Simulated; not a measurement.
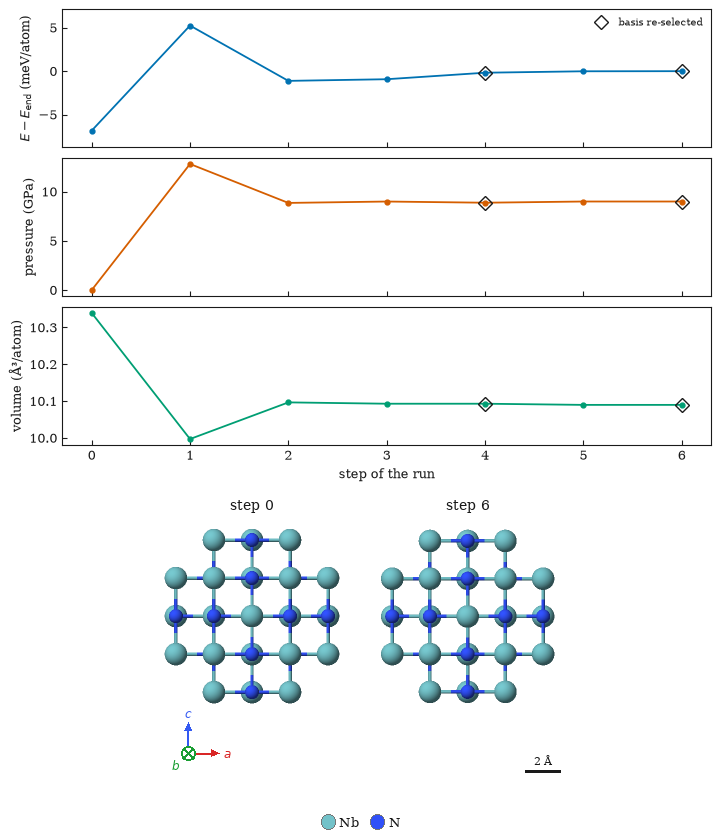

First and last geometry of a relaxation of solid NbN (set up in Fm-3m), with the history of the run. Style: ball-and-stick. Shown: the conventional cell (4 times the calculation's cell), along the b axis. Lengths and directions refer to the drawn axes.

Case: relaxed at 9 GPa.

The calculation used DFT LDA, scalar-relativistic, plane waves, PAW.

Input
```yaml
crystal:
  lattice:
    - [0.0, 2.1785468752, 2.1785468752]
    - [2.1785468752, 0.0, 2.1785468752]
    - [2.1785468752, 2.1785468752, 0.0]
  atoms:
    - { symbol: Nb, position: [0.5, 0.5, 0.5] }
    - { symbol: "N", position: [0.0, 0.0, 0.0] }
basis:
  ecutwfc: 420
kpoints:
  mp_grid: { grid: [16, 16, 16] }
hamiltonian:
  xc: lda
scf:
  occupations: { method: fermi_dirac, width: 0.15 }
output:
  forces: true
  stress: true
  eigenvalues: true
relax:
  adjacent_minimum: "off"
  f_tol: 0.001
  max_steps: 60
  cell: { stress_tol: 0.02, p_target: 9.0 }
```

Command:
```bash
dft run input.yaml --threads 1 --pin off --max-ram 3072MiB --backend cpu --events-out ev --progress --plain --runs-dir out
```

Question: Did the run converge, and what did it change?

Answer: It converged. The energy rises by 6.8 meV per atom in 4 accepted moves (6 points after the start). With the target pressure of 9 GPa, the enthalpy E + pV changes by −7.2 meV per atom. All forces vanish by symmetry, so only the cell relaxes. Pressure: 0.00 GPa at the start and 9.00 GPa at the end. At 2 points the geometry stayed and the basis and grid were re-selected for the new cell (energy shift of 0.7 meV per atom at most each time). The atoms keep their places relative to the cell (all moves are under 0.005 Å). The volume changes by −2.4 %, with a = b = c 4.357 → 4.322 Å (−0.8 %). Some distances before and after: Nb1–Nb1 3.081 → 3.056 Å, Nb1–N2 2.179 → 2.161 Å. The space group stays Fm-3m (No. 225). The run took 29 s on 1 thread of Intel(R) Xeon(R) Platinum 8259CL CPU @ 2.50GHz (Skylake/Cascade Lake) (shared host), peak memory 0.41 GiB.
